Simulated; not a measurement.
System: Ge, space group Fd-3m (No. 227).

The given structure:
```yaml
crystal:
  lattice:
    - [5.67501, 0.00000, 0.00000]
    - [0.00000, -5.67501, 0.00000]
    - [0.00000, 0.00000, -5.67501]
  atoms:
    - { symbol: Ge, position: [0.50000, 0.00000, 0.00000] }
    - { symbol: Ge, position: [0.00000, 0.50000, 0.00000] }
    - { symbol: Ge, position: [0.00000, 0.00000, 0.50000] }
    - { symbol: Ge, position: [0.50000, 0.50000, 0.50000] }
    - { symbol: Ge, position: [0.75000, 0.75000, 0.75000] }
    - { symbol: Ge, position: [0.25000, 0.25000, 0.75000] }
    - { symbol: Ge, position: [0.25000, 0.75000, 0.25000] }
    - { symbol: Ge, position: [0.75000, 0.25000, 0.25000] }
```

Calculation: one atom of a crystal moved along a line, all else fixed, by plane-wave density functional theory with PAW datasets, free energies less that of the undisturbed cell; scalar-relativistic. Level: r2SCAN, no spin polarisation.

wave cutoff 500 eV; k mesh 6×6×6; occupations Gaussian; smearing width 0.03 eV; k shift (0, 0, 0) (mesh steps); start relaxed; moved atom 1; direction (0.7071, 0.7071, 0) (Cartesian unit vector).

Predict the energy change against displacement. The displacement takes the values −0.30, −0.18, 0.00, 0.24 Å.

The energy rises on both sides of the starting structure, which is therefore the lowest of these points. The energy change is 0.5440 eV/cell at displacement −0.30 Å and 0.3458 eV/cell at 0.24 Å; the lowest computed point is at displacement 0.00 Å (0.0000 eV/cell), and no other minimum shows.

```json
{"displacement (Å)": "-0.30", "energy change (eV/cell)": "0.5440"}
{"displacement (Å)": "-0.18", "energy change (eV/cell)": "0.1935"}
{"displacement (Å)": "0.00", "energy change (eV/cell)": "0.0000"}
{"displacement (Å)": "0.24", "energy change (eV/cell)": "0.3458"}
```

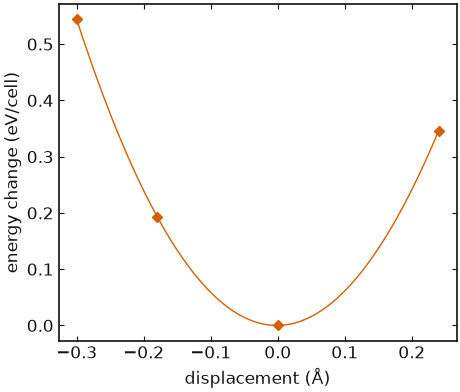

Time and hardware: 4 of the runs behind this (r2SCAN single point; inputs of 8 atoms) needed 54 s to 4.1 min of wall time each, on one thread of Intel Xeon at 2.5 GHz (Skylake/Cascade Lake). Launch command: `dft run input.yaml --threads 1 --pin off --max-ram 2560MiB --backend cpu --events-out ev --progress --plain --runs-dir out`. The hosts were shared, and the program was a development build.
